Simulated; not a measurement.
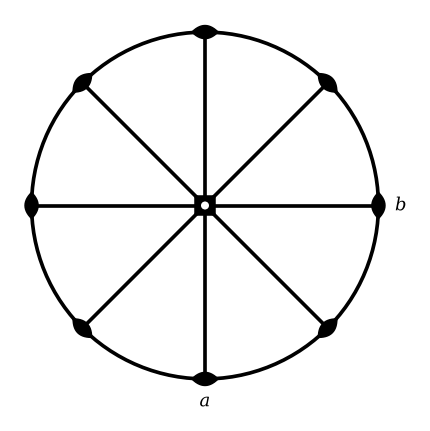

Stereographic projection: heavy lines are mirror planes (a heavy rim: a mirror in the plane of the page); lens, triangle, square and hexagon are 2-, 3-, 4- and 6-fold axes, a lens in an open square is −4, a triangle in an open hexagon −6; thin dashed diameters join the ends of axes that lie in the page; a small open circle marks inversion. The c axis points at the viewer. Computed from the symmetry operations of a computed or model structure of composition PrHg.

Which point group is this?

Answer. 4/mmm (D4h), order 16, tetragonal system: one fourfold axis, four twofold axes, five mirror planes, an inversion centre.

Can such a crystal be piezoelectric, pyroelectric or chiral?

Answer. It is centrosymmetric, so neither piezoelectric nor pyroelectric; it is not chiral.

The calculation behind this (4 atoms in its input) took 2.9 min of wall time on 2 threads of Arm Neoverse V1. The host was shared, so the time is rough. The program was a development build.
